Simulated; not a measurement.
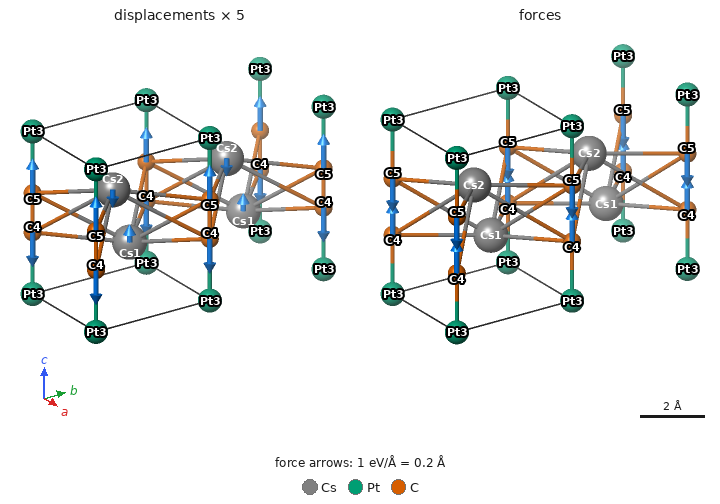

Left: solid Cs$_{2}$PtC$_{2}$ (set up in P-3m1) in its unrelaxed database cell, with blue arrows for the displacements applied to it (without the part that the change of the cell carries along). Right: the displaced structure with the computed forces. Besides, the cell is strained by +7.3 % along c and +1.3 % across it (volume +10.1 %). Style: ball-and-stick. Shown: the cell of the calculation, repeated 1 × 2 × 1 with one cell outlined, slightly off an axis.

These are results of DFT PBE, scalar-relativistic, plane waves, PAW, not measurements. (plane-wave cutoff 420 eV; k-point mesh 6 × 6 × 6; occupations gaussian; smearing width 0.02 eV; no spin polarisation)

Question: Where do the forces point?

Answer: Atoms are displaced by up to 0.23 Å (root mean square over those that move 0.18 Å) relative to the cell: C4 0.23 Å along −c, Cs1 0.12 Å along +c. No relaxation follows. It costs 686 meV per atom. The pressure goes from 1.5 to −4.5 GPa. The principal stresses (compression positive) are −16.0 GPa along c and 1.3 GPa across it. The largest forces, 5.4 eV/Å, act on C4 and C5; on C5 it points along −c. The forces mostly point back along the displacements (cosine −0.89). Some distances before and after: C–C 1.260 → 1.805 Å, C–Cs 3.736 → 3.898 Å, C–Pt 1.985 → 1.903 Å. The space group stays P-3m1 (No. 164).

Time and hardware: two timed runs behind this (PBE single point; inputs of 5 atoms) took 11 s of wall time each, on one thread (processor not recorded). Launch command: `dft run input.yaml --threads 1 --pin off --max-ram 1331MiB --backend cpu --events-out ev --progress --plain --runs-dir out`. The program was a development build.
